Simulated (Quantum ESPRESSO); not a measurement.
**Relaxation of cell and atoms, with input and output: TiAl (part 2 of 3)**

The same run, continued: TiAl (P4/mmm, 2 atoms in the cell); Kohn-Sham DFT of a periodic cell, PBEsol, GBRV 1.5 PBEsol, no spin polarisation (Quantum ESPRESSO 7.5); cutoff 612.26 eV, 9×9×7 k-mesh, fermi-dirac of 0.05 eV. The structure derives from an entry of the Crystallography Open Database.

Geometry of the input (Å; fractional positions):
```
2.8373  0.0000  0.0000
0.0000  2.8373  0.0000
0.0000  0.0000  4.0591
Ti 0.0000  0.0000  0.0000
Al 0.5000  0.5000  0.5000
```

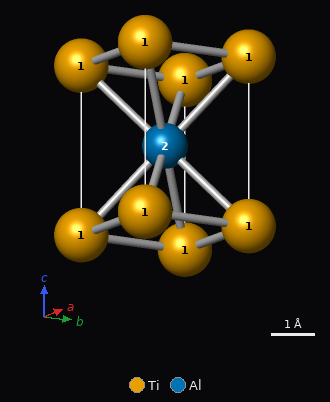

The structure (ball-and-stick view of the cell of the calculation, seen at an oblique angle; atoms are numbered from 1 in the order of the input). An atom can appear more than once, as a periodic image.

The program's output, continued
```
   -45.5747 -22.0721 -22.0346 -21.6550   3.9818   8.7767   9.2356  10.3421
    12.7900  13.1177  13.7768  14.4979  17.6901

          k = 0.0000 0.3333 0.1997 (  1126 PWs)   bands (ev):

   -45.5745 -22.0783 -22.0337 -21.6547   4.3367   8.2404   9.2739  10.5473
    12.7303  12.8118  13.0055  14.8185  18.0038

          k = 0.0000 0.3333 0.2996 (  1135 PWs)   bands (ev):

   -45.5743 -22.0832 -22.0330 -21.6545   4.6966   7.7481   9.3838  10.6099
    12.1327  12.8341  12.9149  15.1797  17.4504

          k = 0.0000 0.4444 0.0000 (  1116 PWs)   bands (ev):

   -45.5624 -22.1346 -22.0569 -21.6461   5.3531   7.1389   9.1382  10.4816
    12.4933  13.2490  14.8780  15.7379  16.2623

          k = 0.0000 0.4444 0.0999 (  1132 PWs)   bands (ev):

   -45.5623 -22.1341 -22.0595 -21.6460   5.4372   7.1772   9.2048  10.4539
    12.5041  13.2029  14.1513  15.2755  16.6690

          k = 0.0000 0.4444 0.1997 (  1139 PWs)   bands (ev):

   -45.5621 -22.1331 -22.0652 -21.6457   5.5876   7.4223   9.2927  10.3213
    12.5288  12.9260  13.1028  14.9455  16.6012

          k = 0.0000 0.4444 0.2996 (  1134 PWs)   bands (ev):

   -45.5619 -22.1322 -22.0698 -21.6455   5.6578   7.9549   9.0915  10.1348
    12.2397  12.5491  13.0254  14.6934  16.5038

          k = 0.1111 0.1111 0.0000 (  1132 PWs)   bands (ev):

   -45.6039 -22.0986 -21.7391 -21.7331   2.2410   9.3055  10.1321  10.1561
    12.5985  13.5134  13.7487  16.5048  16.9278

          k = 0.1111 0.1111 0.0999 (  1127 PWs)   bands (ev):

   -45.6037 -22.1017 -21.7389 -21.7330   2.4183   8.5154  10.1734  10.5958
    12.4502  13.4264  13.5663  16.7314  17.7276

          k = 0.1111 0.1111 0.1997 (  1124 PWs)   bands (ev):

   -45.6035 -22.1089 -21.7385 -21.7326   2.9077   7.2558  10.2769  11.1095
    12.1438  12.9409  13.5624  17.2091  18.6053

          k = 0.1111 0.1111 0.2996 (  1122 PWs)   bands (ev):

   -45.6033 -22.1146 -21.7382 -21.7324   3.4916   6.2221  10.3753  11.5326
    11.9095  12.4914  13.5740  17.5656  19.0792

          k = 0.1111 0.2222 0.0000 (  1124 PWs)   bands (ev):

   -45.5873 -22.0821 -21.8742 -21.7230   2.9398   9.6805   9.8554  10.2003
    12.4636  12.9838  14.5428  14.7873  17.0103

          k = 0.1111 0.2222 0.0999 (  1120 PWs)   bands (ev):

   -45.5872 -22.0850 -21.8739 -21.7228   3.1013   8.8856  10.1310  10.4702
    12.2837  12.9935  14.0027  15.1011  18.0096

          k = 0.1111 0.2222 0.1997 (  1125 PWs)   bands (ev):

   -45.5870 -22.0916 -21.8733 -21.7225   3.5386   7.7961  10.3480  10.8127
    11.9431  12.9861  13.2602  15.7767  18.6170

          k = 0.1111 0.2222 0.2996 (  1128 PWs)   bands (ev):

   -45.5868 -22.0969 -21.8728 -21.7222   4.0328   6.9203  10.6163  10.8988
    11.8276  12.6121  13.0724  16.3749  18.8901

          k = 0.1111 0.3333 0.0000 (  1120 PWs)   bands (ev):

   -45.5685 -22.0632 -22.0281 -21.7082   4.0615   9.0419   9.4989  10.3592
    12.5173  12.5529  14.2493  15.4708  16.9908

          k = 0.1111 0.3333 0.0999 (  1123 PWs)   bands (ev):

   -45.5684 -22.0659 -22.0277 -21.7081   4.1940   8.9655   9.2708  10.5609
    12.3766  12.6041  14.2560  14.7119  18.0758

          k = 0.1111 0.3333 0.1997 (  1121 PWs)   bands (ev):

   -45.5681 -22.0719 -22.0268 -21.7078   4.5355   8.4184   9.3202  10.7733
    12.1299  12.6865  13.4604  14.8667  18.3243

          k = 0.1111 0.3333 0.2996 (  1131 PWs)   bands (ev):

   -45.5680 -22.0767 -22.0261 -21.7075   4.8798   7.9232   9.4407  10.8007
    12.0703  12.7407  12.8485  15.2319  17.6684

          k = 0.1111 0.4444 0.0000 (  1124 PWs)   bands (ev):

   -45.5561 -22.1271 -22.0509 -21.6986   5.5491   7.3114   9.2705  10.7239
    12.0972  12.6662  14.8793  16.4616  16.7545

          k = 0.1111 0.4444 0.0999 (  1131 PWs)   bands (ev):

   -45.5560 -22.1266 -22.0534 -21.6984   5.6276   7.3638   9.2695  10.7152
    12.1973  12.5604  14.5252  15.6182  17.0844

          k = 0.1111 0.4444 0.1997 (  1128 PWs)   bands (ev):

   -45.5558 -22.1256 -22.0590 -21.6981   5.7720   7.6106   9.2472  10.5872
    12.2932  12.4932  13.6269  15.0819  16.7431

          k = 0.1111 0.4444 0.2996 (  1132 PWs)   bands (ev):

   -45.5556 -22.1247 -22.0635 -21.6979   5.8464   8.0751   9.0987  10.3046
    12.2155  12.7112  13.0095  14.7192  16.5434

          k = 0.2222 0.2222 0.0000 (  1128 PWs)   bands (ev):

   -45.5710 -22.0660 -21.8657 -21.8519   3.6145   9.8730   9.8981  10.5037
    11.8629  12.4907  14.6620  15.5020  16.3660

          k = 0.2222 0.2222 0.0999 (  1128 PWs)   bands (ev):

   -45.5709 -22.0687 -21.8654 -21.8517   3.7606   9.1643  10.4151  10.5053
    11.6863  12.5048  14.7105  15.0153  16.6760

          k = 0.2222 0.2222 0.1997 (  1117 PWs)   bands (ev):

   -45.5707 -22.0749 -21.8647 -21.8513   4.1496   8.2562  10.5036  10.9837
    11.3818  12.5367  13.6444  15.8040  16.8636

          k = 0.2222 0.2222 0.2996 (  1118 PWs)   bands (ev):

   -45.5705 -22.0798 -21.8642 -21.8509   4.5707   7.5221  10.4940  11.1967
    11.7071  12.5489  12.6623  16.5434  16.9372

          k = 0.2222 0.3333 0.0000 (  1127 PWs)   bands (ev):

   -45.5523 -22.0476 -22.0106 -21.8412   4.6916   9.3172   9.7910  10.6714
    11.6789  12.1801  14.2898  16.4814  16.8216

          k = 0.2222 0.3333 0.0999 (  1120 PWs)   bands (ev):

   -45.5522 -22.0501 -22.0103 -21.8410   4.8102   9.3124   9.4750  10.9056
    11.5655  12.2986  14.4607  15.3802  17.0004

          k = 0.2222 0.3333 0.1997 (  1126 PWs)   bands (ev):

   -45.5520 -22.0558 -22.0095 -21.8405   5.1133   8.7586   9.4962  11.2692
    11.4334  12.5058  14.0122  14.9751  16.9075

          k = 0.2222 0.3333 0.2996 (  1116 PWs)   bands (ev):

   -45.5519 -22.0603 -22.0088 -21.8401   5.4140   8.2886   9.5180  11.3769
    11.8740  12.6326  12.8759  15.3021  17.0623

          k = 0.2222 0.4444 0.0000 (  1124 PWs)   bands (ev):

   -45.5401 -22.1079 -22.0356 -21.8300   6.0943   7.8026   9.6384  11.0731
    11.6285  11.7427  14.7570  17.5561  17.8209

          k = 0.2222 0.4444 0.0999 (  1122 PWs)   bands (ev):

   -45.5400 -22.1075 -22.0379 -21.8298   6.1612   7.8826   9.4036  11.3238
    11.5861  11.8698  14.7001  16.3149  17.6682

          k = 0.2222 0.4444 0.1997 (  1124 PWs)   bands (ev):

   -45.5398 -22.1066 -22.0432 -21.8294   6.2989   8.1040   9.0815  11.2798
    11.7179  12.4825  14.1440  15.2690  16.8328

          k = 0.2222 0.4444 0.2996 (  1125 PWs)   bands (ev):

   -45.5397 -22.1058 -22.0475 -21.8290   6.3918   8.3560   8.8967  11.0799
    12.1877  13.0923  13.1170  14.6761  16.5866

          k = 0.3333 0.3333 0.0000 (  1118 PWs)   bands (ev):

   -45.5339 -22.0298 -21.9955 -21.9850   5.6731   9.3317  10.0916  10.5622
    11.1053  12.1830  14.2448  16.1618  17.1921

          k = 0.3333 0.3333 0.0999 (  1119 PWs)   bands (ev):

   -45.5338 -22.0321 -21.9951 -21.9848   5.7694   9.2075  10.0795  10.2253
    11.6168  12.3172  14.4304  15.7525  16.3478

          k = 0.3333 0.3333 0.1997 (  1122 PWs)   bands (ev):

   -45.5336 -22.0373 -21.9943 -21.9842   6.0113   8.8487   9.5711  10.7815
    12.1425  12.5675  14.6342  15.0276  15.2822

          k = 0.3333 0.3333 0.2996 (  1120 PWs)   bands (ev):

   -45.5335 -22.0415 -21.9937 -21.9837   6.2449   8.5241   9.2962  11.7589
    12.3887  12.7304  13.1436  14.8094  15.8971

          k = 0.3333 0.4444 0.0000 (  1121 PWs)   bands (ev):

   -45.5219 -22.0860 -22.0181 -21.9770   6.8384   8.5406  10.1340  10.5931
    11.0165  11.8884  14.5785  16.6391  17.4052

          k = 0.3333 0.4444 0.0999 (  1130 PWs)   bands (ev):

   -45.5218 -22.0857 -22.0203 -21.9767   6.9063   8.5787   9.5135  10.8392
    11.5511  12.1139  14.6479  15.8133  17.0803

          k = 0.3333 0.4444 0.1997 (  1120 PWs)   bands (ev):

   -45.5216 -22.0849 -22.0253 -21.9761   7.0684   8.6027   8.9256  11.1698
    12.3879  12.6849  14.5851  14.7906  15.9039

          k = 0.3333 0.4444 0.2996 (  1121 PWs)   bands (ev):

   -45.5214 -22.0842 -22.0292 -21.9756   7.2109   8.5583   8.6244  12.0387
    12.6262  13.3892  13.6184  14.0800  15.9402

          k = 0.4444 0.4444 0.0000 (  1128 PWs)   bands (ev):

   -45.5099 -22.0724 -22.0708 -22.0067   7.4321   9.3790  10.3169  10.5060
    10.6495  11.2559  14.8162  15.8770  16.8970

          k = 0.4444 0.4444 0.0999 (  1123 PWs)   bands (ev):

   -45.5098 -22.0721 -22.0705 -22.0088   7.5270   9.1384   9.5675  10.5902
    11.6221  11.8592  14.8312  14.8897  16.7714

          k = 0.4444 0.4444 0.1997 (  1123 PWs)   bands (ev):

   -45.5096 -22.0714 -22.0698 -22.0135   7.7713   8.6969   8.9457  11.2347
    12.8675  12.9163  13.7185  14.9090  15.5748

          k = 0.4444 0.4444 0.2996 (  1110 PWs)   bands (ev):

   -45.5095 -22.0708 -22.0693 -22.0172   8.0369   8.3827   8.6253  12.3399
    12.9396  13.6765  13.8806  14.3379  15.3229

     the Fermi energy is    10.7781 ev

!    total energy              =    -125.86968700 Ry
     estimated scf accuracy    <          9.6E-11 Ry
     smearing contrib. (-TS)   =      -0.00122897 Ry
     internal energy E=F+TS    =    -125.86845802 Ry

     The total energy is F=E-TS. E is the sum of the following terms:
     one-electron contribution =     -57.61946377 Ry
     hartree contribution      =      33.57175945 Ry
     xc contribution           =     -22.17906247 Ry
     ewald contribution        =     -79.64169124 Ry

     convergence has been achieved in  10 iterations

     negative rho (up, down):  5.516E-04 0.000E+00

     Forces acting on atoms (cartesian axes, Ry/au):

     atom    1 type  1   force =     0.00000000    0.00000000    0.00000000
     atom    2 type  2   force =     0.00000000    0.00000000    0.00000000

     Total force =     0.000000     Total SCF correction =     0.000000

     Computing stress (Cartesian axis) and pressure

     negative rho (up, down):  5.516E-04 0.000E+00
          total   stress  (Ry/bohr**3)                   (kbar)     P=      -40.56
  -0.00029812   0.00000000   0.00000000          -43.85        0.00        0.00
   0.00000000  -0.00029812   0.00000000            0.00      -43.85        0.00
   0.00000000   0.00000000  -0.00023090            0.00        0.00      -33.97

     BFGS Geometry Optimization
     Energy error            =      1.3E-03 Ry
     Gradient error          =      0.0E+00 Ry/Bohr
     Cell gradient error     =      4.4E+01 kbar

     number of scf cycles    =   1
     number of bfgs steps    =   0

     enthalpy           new  =    -125.8696869969 Ry

     new trust radius        =       0.0221349673 bohr
     new conv_thr            =       0.0000000004 Ry

     new unit-cell volume =    215.98562 a.u.^3 (    32.00577 Ang^3 )
     density =      3.88333 g/cm^3

CELL_PARAMETERS (angstrom)
   2.816153636   0.000000000   0.000000000
   0.000000000   2.816153636   0.000000000
   0.000000000   0.000000000   4.035669066

ATOMIC_POSITIONS (crystal)
Ti               0.0000000000        0.0000000000        0.0000000000
Al               0.5000000000        0.5000000000        0.5000000000

     NEW-OLD atomic charge density approx. for the potential
     New effective cutoffs (rho, wfc):  365.14   45.67

     Check: negative core charge=   -0.000007

     negative rho (up, down):  5.356E-04 0.000E+00

     Self-consistent Calculation

[... 43 further cycles ...]
     iteration #  2     ecut=    45.00 Ry     beta= 0.50
     Davidson diagonalization with overlap
     ethr =  3.69E-03,  avg # of iterations =  3.1

     negative rho (up, down):  8.052E-04 0.000E+00

     total energy              =    -125.75020992 Ry
     estimated scf accuracy    <       0.64235300 Ry

     iteration #  3     ecut=    45.00 Ry     beta= 0.50
     Davidson diagonalization with overlap
     ethr =  3.69E-03,  avg # of iterations =  1.6

     negative rho (up, down):  7.312E-04 0.000E+00

     total energy              =    -125.86847130 Ry
     estimated scf accuracy    <       0.01046201 Ry

     iteration #  4     ecut=    45.00 Ry     beta= 0.50
     Davidson diagonalization with overlap
     ethr =  6.97E-05,  avg # of iterations =  2.6

     negative rho (up, down):  6.901E-04 0.000E+00

     total energy              =    -125.87079871 Ry
     estimated scf accuracy    <       0.00021291 Ry

     iteration #  5     ecut=    45.00 Ry     beta= 0.50
     Davidson diagonalization with overlap
     ethr =  1.42E-06,  avg # of iterations =  3.8

     negative rho (up, down):  6.763E-04 0.000E+00

     total energy              =    -125.87083174 Ry
     estimated scf accuracy    <       0.00001638 Ry

     iteration #  6     ecut=    45.00 Ry     beta= 0.50
     Davidson diagonalization with overlap
     ethr =  1.09E-07,  avg # of iterations =  1.8

     negative rho (up, down):  6.750E-04 0.000E+00

     total energy              =    -125.87083346 Ry
     estimated scf accuracy    <       0.00000047 Ry

     iteration #  7     ecut=    45.00 Ry     beta= 0.50
     Davidson diagonalization with overlap
     ethr =  3.13E-09,  avg # of iterations =  2.2

     negative rho (up, down):  6.747E-04 0.000E+00

     total energy              =    -125.87083355 Ry
     estimated scf accuracy    <          7.9E-09 Ry

     iteration #  8     ecut=    45.00 Ry     beta= 0.50
     Davidson diagonalization with overlap
     ethr =  5.29E-11,  avg # of iterations =  2.6

     negative rho (up, down):  6.748E-04 0.000E+00

     total energy              =    -125.87083355 Ry
     estimated scf accuracy    <          7.1E-10 Ry

     iteration #  9     ecut=    45.00 Ry     beta= 0.50
     Davidson diagonalization with overlap
     ethr =  4.70E-12,  avg # of iterations =  2.1

     negative rho (up, down):  6.748E-04 0.000E+00

     total energy              =    -125.87083355 Ry
     estimated scf accuracy    <          2.2E-10 Ry

     iteration # 10     ecut=    45.00 Ry     beta= 0.50
     Davidson diagonalization with overlap
     ethr =  1.45E-12,  avg # of iterations =  2.0

     negative rho (up, down):  6.748E-04 0.000E+00

     total energy              =    -125.87083355 Ry
     estimated scf accuracy    <          2.7E-11 Ry

     iteration # 11     ecut=    45.00 Ry     beta= 0.50
     Davidson diagonalization with overlap
     ethr =  1.82E-13,  avg # of iterations =  1.0

     negative rho (up, down):  6.748E-04 0.000E+00

     End of self-consistent calculation

          k = 0.0000 0.0000 0.0000 (  1073 PWs)   bands (ev):

   -45.0690 -21.5740 -21.1063 -21.1063   2.0570   9.3082  10.3722  10.8733
    13.4920  13.4920  14.6604  17.6069  19.7988

          k = 0.0000 0.0000 0.1003 (  1081 PWs)   bands (ev):

   -45.0688 -21.5778 -21.1062 -21.1062   2.2478   8.5547  10.4029  11.2164
    13.4159  13.4159  14.6630  18.1975  20.1062

          k = 0.0000 0.0000 0.2007 (  1096 PWs)   bands (ev):

   -45.0685 -21.5862 -21.1059 -21.1059   2.7788   7.2212  10.4739  11.6149
    13.2572  13.2572  14.6687  19.5131  19.7228

          k = 0.0000 0.0000 0.3010 (  1088 PWs)   bands (ev):

   -45.0683 -21.5930 -21.1056 -21.1056   3.4311   6.0936  10.5331  11.8335
    13.1400  13.1400  14.6733  19.3492  20.5533

          k = 0.0000 0.1128 0.0000 (  1079 PWs)   bands (ev):

   -45.0611 -21.5662 -21.1706 -21.1008   2.3055   9.5078  10.4632  10.6607
    13.5340  13.7547  14.4184  17.3864  17.6949

          k = 0.0000 0.1128 0.1003 (  1084 PWs)   bands (ev):

   -45.0610 -21.5699 -21.1705 -21.1007   2.4909   8.7349  10.5005  11.0578
    13.4609  13.5311  14.4248  17.6730  18.2876

          k = 0.0000 0.1128 0.2007 (  1092 PWs)   bands (ev):

   -45.0607 -21.5781 -21.1700 -21.1004   3.0036   7.4374  10.5890  11.5310
    13.0843  13.3084  14.4373  18.1290  19.7008

          k = 0.0000 0.1128 0.3010 (  1094 PWs)   bands (ev):

   -45.0605 -21.5847 -21.1697 -21.1001   3.6216   6.3590  10.6654  11.8907
    12.6857  13.1958  14.4462  18.4199  20.6802

          k = 0.0000 0.2257 0.0000 (  1091 PWs)   bands (ev):
```

Timing: the PBEsol cell relaxation behind this (2 atoms in its input) took 45 s of wall time on 2 MPI ranks of Arm Neoverse V2. The command was `OMP_NUM_THREADS=1 mpirun -n 2 pw.x -nk 2 -in pw.in > pw.out`. The host was shared, so the time is rough.
